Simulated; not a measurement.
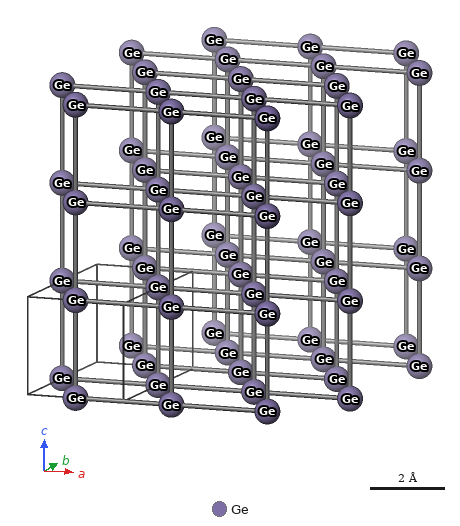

The starting point is a symmetric starting cell of Ge. A ball-and-stick model of the conventional cell (2 times the calculation's cell), repeated 3 × 2 × 3 with one cell outlined, seen slightly off an axis. Lengths and directions refer to the drawn axes.

The calculation used an electronic-structure code, DFT PBEsol, scalar-relativistic, plane waves, PAW. Set-up: plane-wave cutoff 420 eV; k-point mesh 16 × 16 × 16; occupations gaussian; smearing width 0.1 eV; no spin polarisation.

Change: The cell is strained by +0.1 % along c, −2.0 % along b, −7.0 % along a (volume −8.8 %), the atoms keeping their fractional coordinates. No relaxation follows. The starting cell wasn't computed here and needn't be at equilibrium, so the pressure needn't be due to the change alone.

Input file:
```yaml
crystal:
  lattice:
    - [1.2994184274, -2.5473874581, 0.0]
    - [1.2994184274, 2.5473874581, 0.0]
    - [0.0, 0.0, 2.6996610624]
  atoms:
    - { symbol: Ge, position: [0.5, 0.5, 0.0] }
basis:
  ecutwfc: 420
kpoints:
  mp_grid: { grid: [16, 16, 16] }
hamiltonian:
  xc: pbesol
scf:
  occupations: { method: gaussian, width: 0.1 }
output:
  forces: true
  stress: true
  eigenvalues: true
  populations: true
```

Command:
```bash
dft run input.yaml --threads 1 --pin off --max-ram 1331MiB --backend cpu --events-out ev --progress --plain --runs-dir out
```

Question: Predict the response.

Answer: Among the bonded contacts that change: Ge–Ge 2.794 → 2.599 Å, Ge–Ge 2.952 → 2.860 Å. The space group stays Cmmm (No. 65). The pressure is 3.5 GPa (not all of it need come from the change, since the unchanged cell can be under pressure at this level too). The principal stresses (compression positive) are 11.7 GPa along a, 2.6 GPa along b, −3.7 GPa along c. All forces vanish by symmetry.

The changed structure in the same view:

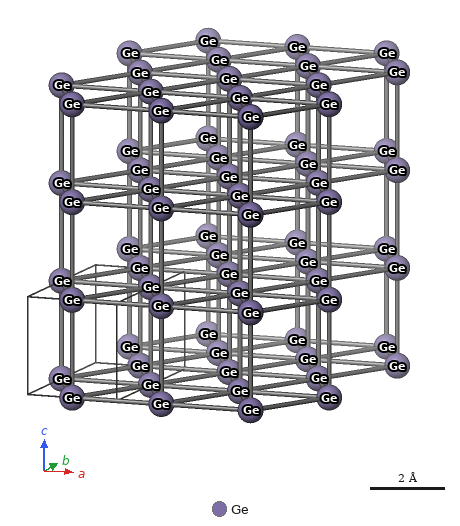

The PBEsol single point behind this took 5 s (wall time) on one thread (processor not recorded). The program was a development build.
